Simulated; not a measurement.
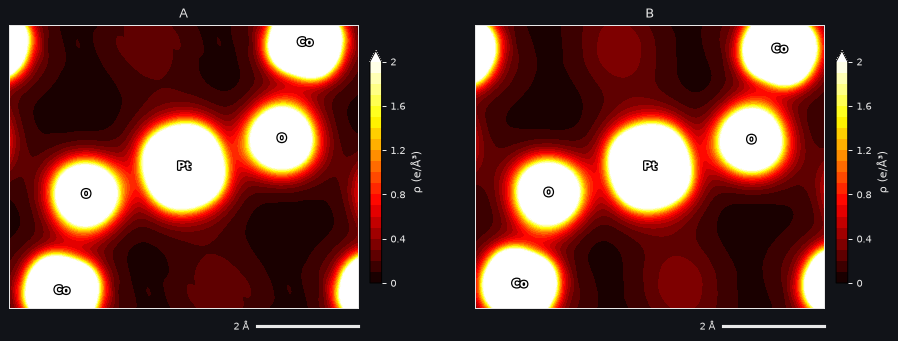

CoPtO₂. The valence electron density of two cells that differ in size and shape, on the (101̄) plane of each (indices in the axes of the calculation cell), at one length scale and on one colour scale; one has 10.2 and the other 11.2 Å³ an atom.

Space group R-3m; a cell that goes back to a database of computed crystals (as listed there, or changed since), not necessarily the ambient phase; computed without spin polarisation.

Level of theory: DFT PBE, scalar-relativistic, plane waves, PAW.

The larger cell:

```
CELL_PARAMETERS angstrom
2.94043 0.00000 0.00000
-1.47022 0.84883 5.96108
1.47022 -2.54649 0.00000
ATOMIC_POSITIONS crystal
Co 0.50000 0.50000 0.50000
Pt 0.00000 0.00000 0.00000
O 0.88765 0.66296 0.88765
O 0.11235 0.33704 0.11235
```

The smaller cell: a = 2.769 Å, b = 6.345 Å, c = 2.769 Å, α = 102.60°, β = 60.00°, γ = 102.60°.

Which is the denser cell? Describe the effect of the change.

Answer. Panel B is the smaller cell, by 9 % in volume. From the larger cell to the smaller, the shortest Pt–O contact goes from 2.01 to 2.07 Å, and the density at its midpoint from 0.86 to 0.74 e/Å³; Co–O goes from 1.96 to 1.89 Å, and the density at its midpoint from 0.65 to 0.76 e/Å³; the pressure goes from −11 to 6 GPa.

Time and hardware: of two timed runs behind this (PBE single point; inputs of 4 atoms), the shorter needed 60 s of wall time and the longer 61 s, on 2 threads of Intel Xeon at 2.5 GHz (Skylake/Cascade Lake). Launch command: `dft run input.yaml --threads 2 --pin off --max-ram 5120MiB --backend cpu --events-out ev --progress --plain --runs-dir out`. The hosts were shared with other jobs. The program was a development build.
